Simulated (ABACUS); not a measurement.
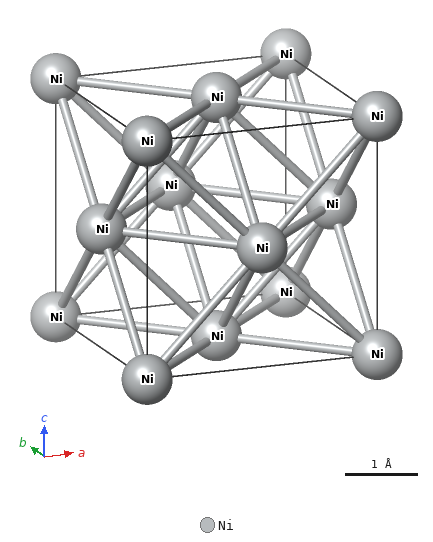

Figure 1. The structure as given in the input (ball-and-stick view of the cell 4 times as large as that of the calculation, set on its symmetry axes, seen slightly off an axis). Near neighbours in the crystal (not all of them lie inside the picture): Ni has 12 Ni at 2.46 Å.

# Ni: geometry relaxation (part 1 of 3)

Ni (Fm-3m, 1 atom in the cell), computed with Kohn-Sham DFT of a periodic cell, PBE, PseudoDojo NC SR 0.5 PBE stringent, spin-polarised (ABACUS 3.10.1).

The structure derives from a Materials Project entry.

## Log
```
ABACUS v3.10.1

               Atomic-orbital Based Ab-initio Computation at UStc

 ------------------------------------------------------------------------------------

 READING GENERAL INFORMATION
                           global_out_dir = OUT.Ni/
                           global_in_card = INPUT
                               pseudo_dir = ./
                              orbital_dir = ./
                                    DSIZE = 4
                                    GSIZE = 1

 READING UNITCELL INFORMATION
                                    ntype = 1
                  lattice constant (Bohr) = 1.88973
              lattice constant (Angstrom) = 1

 READING ATOM TYPE 1
                               atom label = Ni
                      L=0, number of zeta = 3
                      L=1, number of zeta = 2
                      L=2, number of zeta = 2
                      L=3, number of zeta = 1
             number of atom for this type = 1
               magnetization of element 1 = 1

                        TOTAL ATOM NUMBER = 1
DIRECT COORDINATES
    atom                   x                   y                   z     mag                  vx                  vy                  vz
taud_Ni1            0.0000000000        0.0000000000        0.0000000000  1.0000        0.0000000000        0.0000000000        0.0000000000

                          Volume (Bohr^3) = 70.8037
                             Volume (A^3) = 10.492

 Lattice vectors: (Cartesian coordinate: in unit of a_0)
                   +0            +1.73757            +1.73757
             +1.73757                  +0            +1.73757
             +1.73757            +1.73757                  +0
 Reciprocal vectors: (Cartesian coordinate: in unit of 2 pi/a_0)
            -0.287758           +0.287758           +0.287758
            +0.287758           -0.287758           +0.287758
            +0.287758           +0.287758           -0.287758
 The esolver type has been set to : ksdft_lcao

                PAO radial cut off (Bohr) = 10

 Read in pseudopotential file is Ni.upf
                     pseudopotential type = NC
          exchange-correlation functional = PBE
                 nonlocal core correction = 1
                        valence electrons = 18
                                     lmax = 2
                           number of zeta = 4
                     number of projectors = 6
                           L of projector = 0
                           L of projector = 0
                           L of projector = 1
                           L of projector = 1
                           L of projector = 2
                           L of projector = 2
     initial pseudo atomic orbital number = 10
 The readin total magnetization is 1

 SETUP THE ELECTRONS NUMBER
            electron number of element Ni = 18
      total electron number of element Ni = 18
            AUTOSET number of electrons:  = 18
                           occupied bands = 9
                                   NLOCAL = 26
                                   NBANDS = 14
                                   NBANDS = 14
                                   NLOCAL = 26

%%%%%%%%%%%%%%%%%%%%%%%%%%%%%%%%%%%%%%%%%%%%%%%%%%%%%%%%%%%%%%%%%%%%%%%%%%%%%%%%%%%%%%%%%%%%%%%%%%%%%%%%%%
 Warning: the number of valence electrons in pseudopotential > 10 for Ni: [Ar] 3d8 4s2
 Pseudopotentials with additional electrons can yield (more) accurate outcomes, but may be less efficient.
 If you're confident that your chosen pseudopotential is appropriate, you can safely ignore this warning.
%%%%%%%%%%%%%%%%%%%%%%%%%%%%%%%%%%%%%%%%%%%%%%%%%%%%%%%%%%%%%%%%%%%%%%%%%%%%%%%%%%%%%%%%%%%%%%%%%%%%%%%%%%

 SETUP THE PLANE WAVE BASIS
 energy cutoff for charge/potential (unit:Ry) = 420
            fft grid for charge/potential = [ 32, 32, 32 ]
                        fft grid division = [ 4, 4, 4 ]
        big fft grid for charge/potential = [ 8, 8, 8 ]
                                     nbxx = 128
                                     nrxx = 8192

 SETUP PLANE WAVES FOR CHARGE/POTENTIAL
                    number of plane waves = 10177
                         number of sticks = 625

 PARALLEL PW FOR CHARGE/POTENTIAL
     PROC   COLUMNS(POT)             PW
        1            156           2544
        2            156           2544
        3            156           2544
        4            157           2545
 --------------- sum -------------------
        4            625          10177
                            number of |g| = 153
                                  max |g| = 37.7589
                                  min |g| = 0.248413

----------- Double Check Mixing Parameters Begin ------------
mixing_type: broyden
mixing_beta: 0.4
mixing_gg0: 1
mixing_gg0_min: 0.1
mixing_beta_mag: 1.6
mixing_gg0_mag: 0
mixing_ndim: 8
----------- Double Check Mixing Parameters End ------------

 LATTICE VECTORS: (CARTESIAN COORDINATE: IN UNIT OF A0)
                   +0            +1.73757            +1.73757
             +1.73757                  +0            +1.73757
             +1.73757            +1.73757                  +0
                       right hand lattice = 1
                                   NORM_A = 2.4573
                                   NORM_B = 2.4573
                                   NORM_C = 2.4573
                           ALPHA (DEGREE) = 60
                           BETA  (DEGREE) = 60
                           GAMMA (DEGREE) = 60

 The lattice vectors have been changed (STRU_SIMPLE.cif)

(for optimal symmetric configuration:)
                             BRAVAIS TYPE = 3
                     BRAVAIS LATTICE NAME = 03. Cubic F (face-centered)
                                    ibrav = 3
                                    IBRAV = 3
                                  BRAVAIS = FACE CENTERED CUBIC
                       LATTICE CONSTANT A = 3.47515
Original cell was already a primitive cell.
                        ROTATION MATRICES = 48
              PURE POINT GROUP OPERATIONS = 48
                   SPACE GROUP OPERATIONS = 48
                              POINT GROUP = O_h
               POINT GROUP IN SPACE GROUP = O_h

 SETUP K-POINTS
                                    nspin = 2
                   Input type of k points = Monkhorst-Pack(Gamma)
                                   nkstot = 1728
                       right hand lattice = 1
(for reciprocal lattice: )
                             BRAVAIS TYPE = 2
                     BRAVAIS LATTICE NAME = 02. Cubic I (body-centered)
                                    ibrav = 2
                       right hand lattice = 1
(for k-lattice: )
                             BRAVAIS TYPE = 2
                     BRAVAIS LATTICE NAME = 02. Cubic I (body-centered)
                                    ibrav = 2
                       right hand lattice = 1
                        ROTATION MATRICES = 48
                               nkstot_ibz = 72
K-POINTS REDUCTION ACCORDING TO SYMMETRY
     IBZ    DIRECT_X    DIRECT_Y    DIRECT_Z  WEIGHT  ibz2bz
       1  0.00000000  0.00000000  0.00000000  0.0006       0
       2  0.08333333  0.08333333  0.08333333  0.0046       1
       3  0.16666667  0.16666667  0.16666667  0.0046       2
       4  0.25000000  0.25000000  0.25000000  0.0046       3
       5  0.33333333  0.33333333  0.33333333  0.0046       4
       6  0.41666667  0.41666667  0.41666667  0.0046       5
       7  0.50000000  0.50000000  0.50000000  0.0023       6
       8  0.08333333  0.08333333  0.00000000  0.0035      13
       9  0.16666667  0.16666667  0.08333333  0.0139      14
      10  0.25000000  0.25000000  0.16666667  0.0139      15
      11  0.33333333  0.33333333  0.25000000  0.0139      16
      12  0.41666667  0.41666667  0.33333333  0.0139      17
      13  0.50000000  0.50000000  0.41666667  0.0139      18
      14  0.50000000  0.41666667  0.41666667  0.0139      19
      15  0.41666667  0.33333333  0.33333333  0.0139      20
      16  0.33333333  0.25000000  0.25000000  0.0139      21
      17  0.25000000  0.16666667  0.16666667  0.0139      22
      18  0.16666667  0.08333333  0.08333333  0.0069      23
      19  0.16666667  0.16666667  0.00000000  0.0035      26
      20  0.25000000  0.25000000  0.08333333  0.0139      27
      21  0.33333333  0.33333333  0.16666667  0.0139      28
      22  0.41666667  0.41666667  0.25000000  0.0139      29
      23  0.50000000  0.50000000  0.33333333  0.0139      30
      24 -0.41666667  0.41666667  0.41666667  0.0139      31
      25  0.50000000  0.33333333  0.33333333  0.0139      32
      26  0.41666667  0.25000000  0.25000000  0.0139      33
      27  0.33333333  0.16666667  0.16666667  0.0069      34
      28  0.25000000  0.25000000  0.00000000  0.0035      39
      29  0.33333333  0.33333333  0.08333333  0.0139      40
      30  0.41666667  0.41666667  0.16666667  0.0139      41
[... 42 further k points ...]

                               nkstot now = 72
[... K-POINTS DIRECT COORDINATES: 72 rows ...]

           k-point number in this process = 72
       minimum distributed K point number = 72
[... stars of the k points ...]
                             nks(nspin=2) = 144
                          nkstot(nspin=2) = 144

[... K-POINTS CARTESIAN COORDINATES: 144 rows ...]

[... K-POINTS DIRECT COORDINATES: 144 rows ...]

 SETUP PLANE WAVES FOR WAVE FUNCTIONS
     energy cutoff for wavefunc (unit:Ry) = 105
              fft grid for wave functions = [ 32, 32, 32 ]
                    number of plane waves = 1917
                         number of sticks = 199

 PARALLEL PW FOR WAVE FUNCTIONS
     PROC   COLUMNS(POT)             PW
        1             50            481
        2             49            477
        3             50            479
        4             50            480
 --------------- sum -------------------
        4            199           1917

 SET NONLOCAL PSEUDOPOTENTIAL PROJECTORS
 max number of nonlocal projetors among all species is 6

 -------------------------------------------
 STEP OF RELAXATION : 1
 -------------------------------------------

 SETUP SEARCHING RADIUS FOR PROGRAM TO SEARCH ADJACENT ATOMS
                  longest orb rcut (Bohr) = 7
   longest nonlocal projector rcut (Bohr) = 1.58
                     search radius (Bohr) = 17.2
              searching radius is (Bohr)) = 17.2
         searching radius unit is (Bohr)) = 1.89
                         PeriodicBoundary = 1
                        Radius(unit:lat0) = 9.08
                                   glayer = [ 6, 6, 6 ]
                             glayer_minus = [ 5, 5, 5 ]

Find the coordinate range of the input atom(unit:lat0).
                                  min_tau = [ -17.4, -17.4, -17.4 ]
                                  max_tau = [ 17.4, 17.4, 17.4 ]
                                BoxNumber = [ 11, 11, 11 ]

 SETUP EXTENDED REAL SPACE GRID FOR GRID INTEGRATION
                          real space grid = [ 32, 32, 32 ]
                 big cell numbers in grid = [ 8, 8, 8 ]
             meshcell numbers in big cell = [ 4, 4, 4 ]
                        extended fft grid = [ 15, 15, 15 ]
                dimension of extened grid = [ 39, 39, 39 ]
                            UnitCellTotal = 125
              Atom number in sub-FFT-grid = 1
    Local orbitals number in sub-FFT-grid = 26
                                ParaV.nnr = 42081
                                 init_chg = atomic

 LCAO ALGORITHM --------------- ION=   1  ELEC=   1--------------------------------
          total magnetism (Bohr mag/cell) = 0.709395
       absolute magnetism (Bohr mag/cell) = 0.752097
                        nelec for spin up = 9.3547
                      nelec for spin down = 8.6453

 Density error is 0.0205630440464
----------------------------------------------------------
     Energy           Rydberg                 eV
----------------------------------------------------------
 E_KohnSham     -338.3930771144      -4604.0740125095
 E_Harris       -337.9860888426      -4598.5366529934
 E_Fermi        1.4151183066         19.2536723144
----------------------------------------------------------

 LCAO ALGORITHM --------------- ION=   1  ELEC=   2--------------------------------
          total magnetism (Bohr mag/cell) = 0.65022
       absolute magnetism (Bohr mag/cell) = 0.757611
                        nelec for spin up = 9.32511
                      nelec for spin down = 8.67489

 Density error is 0.0104313253846
----------------------------------------------------------
     Energy           Rydberg                 eV
----------------------------------------------------------
 E_KohnSham     -338.3942221173      -4604.0895910733
 E_Harris       -338.4847615646      -4605.3214434505
 E_Fermi        1.4195122683         19.3134552293
----------------------------------------------------------

 LCAO ALGORITHM --------------- ION=   1  ELEC=   3--------------------------------
          total magnetism (Bohr mag/cell) = 0.674829
       absolute magnetism (Bohr mag/cell) = 0.767634
                        nelec for spin up = 9.33741
                      nelec for spin down = 8.66259

 Density error is 0.00496843564206
----------------------------------------------------------
     Energy           Rydberg                 eV
----------------------------------------------------------
 E_KohnSham     -338.3941591739      -4604.0887346835
 E_Harris       -338.4137796907      -4604.3556855100
 E_Fermi        1.4195166284         19.3135145514
----------------------------------------------------------
```

Launch command: `OMP_NUM_THREADS=1 mpirun -np 4 abacus > log`.
